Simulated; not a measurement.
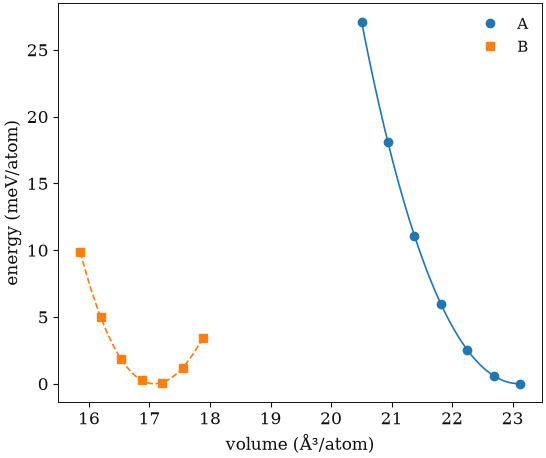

The figure compares two calculations of the energy against volume, each curve from its own zero. The first is for NaCl, space group Fm-3m (No. 225).

The cell holds 2 atoms.

How it was computed, with an electronic-structure code: all-electron LAPW DFT, no spin polarisation; energies at scaled volumes of the given cell, shape and fractions fixed, counted from the fit's minimum, third-order Birch-Murnaghan fit. Level: PBE.

k mesh 8×8×8; occupations Fermi–Dirac; smearing width 0.05 eV; potentials all electron LAPW, scalar relativistic; program settings basis error eV/atom 0.0005.

In the second, Na is replaced by Li on all its sites, which gives LiCl in the same structure. The second calculation uses k mesh 9×9×9.

Q: Which of A and B is the second calculation, and what did the change do?

A: B. The equilibrium volume falls from 23.11 to 17.08 Å³/atom (−26 %) and the bulk modulus rises from 23.6 to 31.7 GPa (+34 %).

For NaCl, limits of the calculation: the fit and the printed pressures may not fully agree, or the minimum may lie near the end of the range.

V0 and the bulk modulus come from third-order Birch–Murnaghan fits.

Of two timed runs behind this (PBE equation of state; inputs of 2 atoms), the shorter needed 23 s of wall time and the longer 25 s, on one thread of AMD EPYC 7R43 (Zen 3) or Intel Xeon Platinum 8488C (Sapphire Rapids). The hosts were shared, so the times are rough. The program was a development build.
